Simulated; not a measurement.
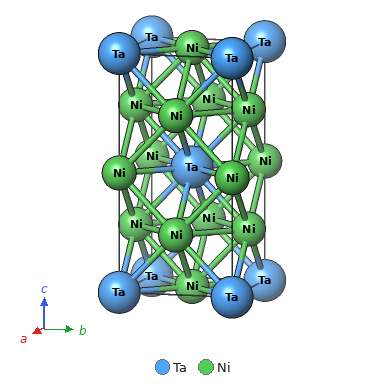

System: TaNi₃, space group I4/mmm (No. 139). The picture shows the conventional cell.

Starting cell:
```cif
data_structure
_symmetry_space_group_name_H-M 'P 1'
_symmetry_Int_Tables_number 1
_cell_length_a 4.5246
_cell_length_b 4.5246
_cell_length_c 4.5246
_cell_angle_alpha 132.742
_cell_angle_beta 132.742
_cell_angle_gamma 69.059
_cell_volume 49.04
loop_
_atom_site_label
_atom_site_type_symbol
_atom_site_fract_x
_atom_site_fract_y
_atom_site_fract_z
_atom_site_occupancy
Ta1 Ta 0.00000 0.00000 0.00000 1
Ni1 Ni 0.50000 0.50000 0.00000 1
Ni2 Ni 0.25000 0.75000 0.50000 1
Ni3 Ni 0.75000 0.25000 0.50000 1
```

How it was computed, with an electronic-structure code: plane-wave DFT, collinear spins; energies at scaled volumes of the given cell, shape and fractions fixed, counted from the fit's minimum, third-order Birch-Murnaghan fit. Level: PBEsol, collinear spin.

```json
{"setting": "k mesh", "value": "10×10×10"}
{"setting": "occupations", "value": "Fermi–Dirac"}
{"setting": "smearing width", "value": "0.05 eV"}
{"setting": "potentials", "value": "built-in PAW"}
{"setting": "wave cutoff", "value": "420 eV"}
{"setting": "density cutoff", "value": "1680 eV"}
```

Describe the result: the energy and pressure against volume. The volume takes the values 11.52, 11.77, 12.01, 12.26, 12.50, 12.75, 12.99 Å³/atom.

A third-order Birch–Murnaghan fit gives V0 = 11.90 Å³/atom, B0 = 246 GPa and B′ = 4.6. The energy is 9.85 meV/atom at volume 11.52 Å³/atom and 65.33 meV/atom at 12.99 Å³/atom; the lowest computed point is at volume 12.01 Å³/atom (0.78 meV/atom), and no other minimum shows. The pressure falls from 8.57 GPa at volume 11.52 Å³/atom to −17.68 GPa at 12.99 Å³/atom, and changes sign near 11.91 Å³/atom.

```tsv
volume (Å³/atom)	energy (meV/atom)	pressure (GPa)
11.52	9.85	8.57
11.77	1.19	2.86
12.01	0.78	-2.23
12.26	7.75	-6.78
12.50	21.29	-10.84
12.75	40.69	-14.45
12.99	65.33	-17.68
```

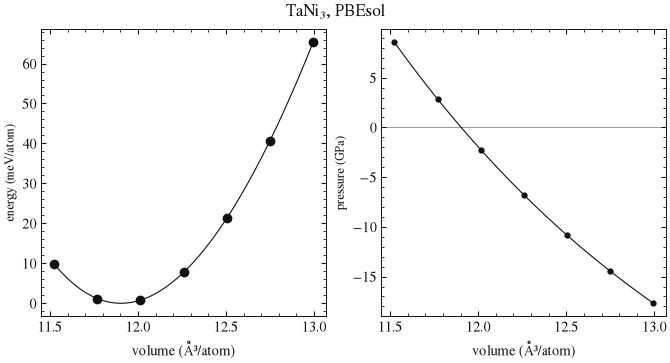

Limits of the calculation: the atomic fractions, and in a volume scan the shape, are frozen while scaling, which makes layered, chain and framework solids too stiff.

Time and hardware: a run of the PBEsol equation of state behind this (4 atoms in its input) took 2.5 min on one thread of Intel Xeon at 2.3 GHz. The host was shared, and the program was a development build.
